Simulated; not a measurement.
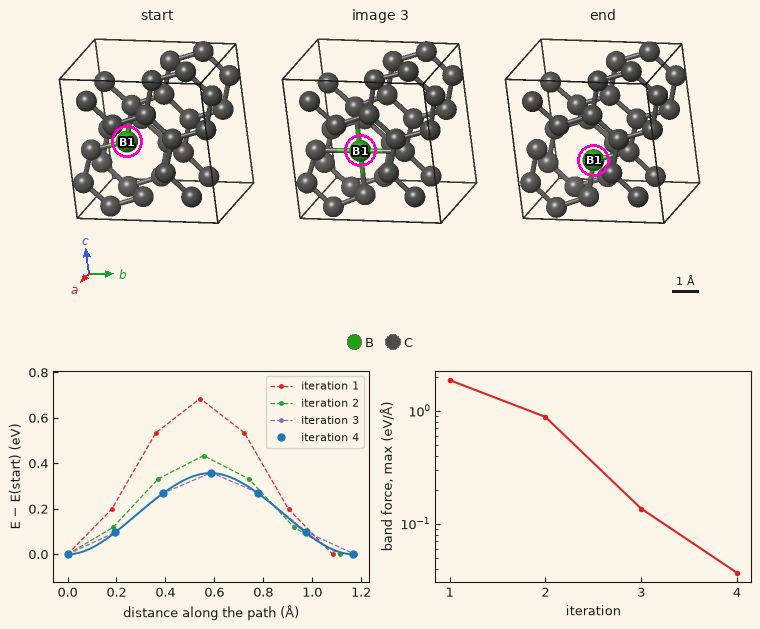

A search for the minimum-energy path of a defect cell of composition BC$_{30}$ (31 atoms in the cell) by the nudged elastic band. Images are numbered from 0 (start) to 6 (end). The plot follows the band through its iterations. The picture is a ball-and-stick view of the reduced simulation cell (origin moved), seen slightly off an axis. The moving atom is ringed, with any periodic copies. Lengths and directions refer to the drawn axes. Bonds to atoms that aren't drawn are left out.

Method: DFT PBE+D3(BJ), scalar-relativistic, plane waves, PAW. Settings: plane-wave cutoff 420 eV; k-point mesh 4 × 4 × 4; Gaussian smearing 0.1 eV; 5 movable images; climbing image.

> Did the band converge, and can the barrier be trusted?

The run is converged, with reservations. The band converged in 4 iterations. The largest component of the band force went from 1.9 to 0.037 eV/Å. The climbing image converged on the top of the path. Its curvatures weren't checked. The first iteration put the highest image at 0.69 eV. The two ends have the same energy, and the highest point, image 3, lies 0.36 eV above the start.

Limits of the set-up: the periodic images lie only 7.1 Å apart, so the values are limited by the cell's size.

Cost: 17 min on 4 threads of Arm Neoverse V1, on a shared host, peak memory 4 GiB.
